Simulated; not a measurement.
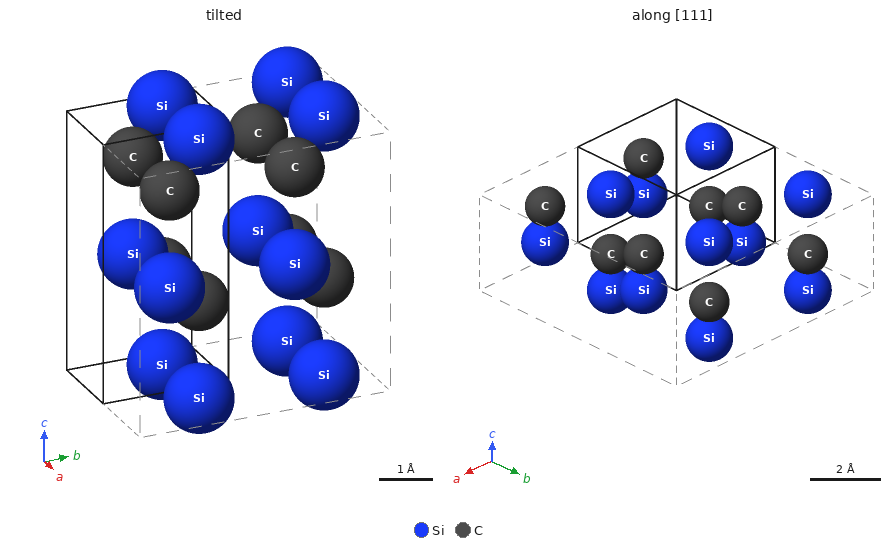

The structure above is drawn in spheres-only style and viewed slightly off an axis and along [111]. Shown are 2×2×1 repeats of the conventional unit cell, one of them outlined in solid lines. Cell: a = 3.254 Å, b = 3.254 Å, c = 5.074 Å, α = 90.00°, β = 90.00°, γ = 120.00°.

Give a description of the structure.

It has the composition SiC. The lattice is primitive hexagonal and the space group P6_3mc (No. 186). It belongs to the family called wurtzite. It has 4 atoms to the cell (2 Si, 2 C). Si bonds to four C in a tetrahedral arrangement at about 1.9 to 2.0 Å. The C atoms are each bonded to four Si in a tetrahedral arrangement at about 1.9 to 2.0 Å.

The structure comes from a structure as deposited in the Crystallography Open Database. The cell was then strained or its atoms displaced on purpose. It went into a calculation with the program.

At this level of theory the cell isn't at rest (stretched, at -17 GPa), so its distances can differ from those at equilibrium, the more so the softer the solid.

The PBE single point behind this (4 atoms in its input) took 3.9 s of wall time on one thread of Intel Xeon Platinum 8259CL (Skylake/Cascade Lake), with a peak memory of 0.39 GiB. The host was shared with other jobs. The program was a development build.
